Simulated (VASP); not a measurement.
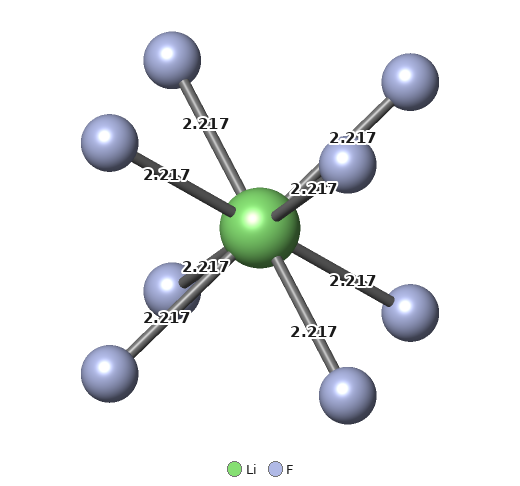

The surroundings of site Li1 (at 0.000, 0.000, 0.000) in LiF in space group Pm-3m, with bond lengths in Å.

The cell is taken from a cell listed in the Materials Project, as set up for an electronic-structure calculation.

```
F Li
1.0
     2.55953    0.00000    0.00000
     0.00000    2.55953    0.00000
     0.00000    0.00000    2.55953
F Li
1 1
Direct
  0.50000 0.50000 0.50000
  0.00000 0.00000 0.00000
```

Bond valence s = exp((R0 − d)/b), R0 fitted to published crystal structures with b = 0.37 Å; R0 in Å: Li+–F 1.348.

Question: Calculate the bond-valence sum of Li1 from the bonds drawn.

Answer: 8 × 0.095 = 0.76 v.u., against a formal valence of 1: underbonded (bonds long for this ion) by 0.24.

Question: And over the whole structure?

Answer:
| site | x, y, z | formal valence | bond-valence sum | difference |
| --- | --- | --- | --- | --- |
| F1 | 0.500, 0.500, 0.500 | −1 | 0.77 | -0.23 |
| Li1 | 0.000, 0.000, 0.000 | +1 | 0.77 | -0.23 |

These sums include all anions within 5 Å. The global instability index (root mean square of the differences over all atoms) is 0.23 v.u.: above 0.2, which by the usual rule of thumb marks a strained structure, or a parameter that doesn't suit the bond. The cell was not relaxed for this table, and a volume that is off by a few per cent shifts all sums together.

The PBE single point behind this (2 atoms in its input) took 4 s on one MPI rank of Intel Xeon 6975P-C (Granite Rapids). The command was `mpirun -np 1 vasp_std > vasp.out`. The host was shared with other jobs, which can slow a run.
